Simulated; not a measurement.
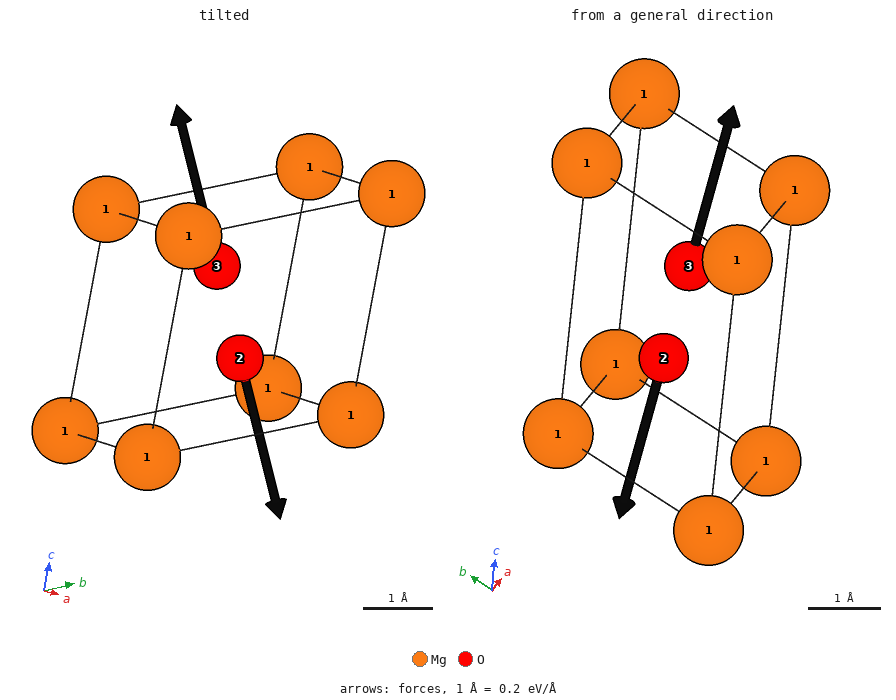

View slightly off an axis and from a general direction, drawn as a spheres-only model. The parallelepiped is the cell (the run's own, in a reduced setting). The arrows are the computed forces on the atoms.

System: MgO2. Run with DFT r2SCAN, scalar-relativistic, plane waves, PAW and these settings: plane-wave cutoff 500 eV, k-points about 0.20 Å⁻¹ apart, Gaussian smearing of 0.05 eV, no spin polarisation.

Q: Judging by the arrows, is the geometry relaxed?

A: No. The atoms still feel forces of up to about 0.44 eV/Å, far above a usual threshold of 0.01 to 0.03 eV/Å.

Q: Where is the maximum force, and how large is it?

A: O2 and O3, about 0.44 eV/Å.

The cell started as a structure listed in the Materials Project. The cell was then strained or its atoms displaced on purpose. It was the input of a calculation with the program.

Time and hardware: the r2SCAN single point behind this (3 atoms in its input) took 6.9 s on one thread of Intel Xeon Platinum 8488C (Sapphire Rapids), with a peak memory of 0.52 GiB. The host was shared, so the time is rough. The program was a development build.
